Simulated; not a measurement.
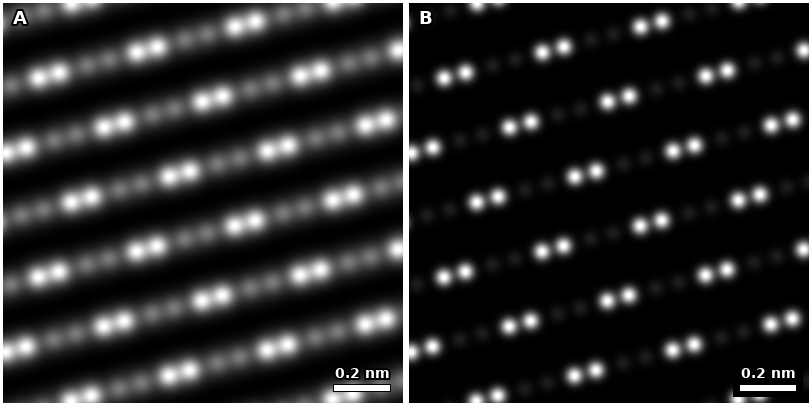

Two simulated images of the same area of TiAu (P4/nmm, No. 129) along [111], with a probe of 0.50 Å. One is incoherent Z contrast (Z^1.7 per atom), the other the projected potential of neutral atoms blurred by the probe (iDPC-like, thin sample). Brightness is counted from the darkest point of the image. Structure: the input geometry of a calculation.

Q: Which panel is which, and how can one tell?

B is the Z-contrast image and A the potential image. The columns of 1 Ti per repeat reach about 11 % of the brightest peak (1 Au) in B but about 47 % in A, mainly since the potential grows much more slowly with atomic number.

Time and hardware: the PBE single point behind this (4 atoms in its input) took 27 s on one thread of Arm Neoverse V1, with a peak memory of 0.56 GiB. The host was shared, so the time is rough. The program was a development build.
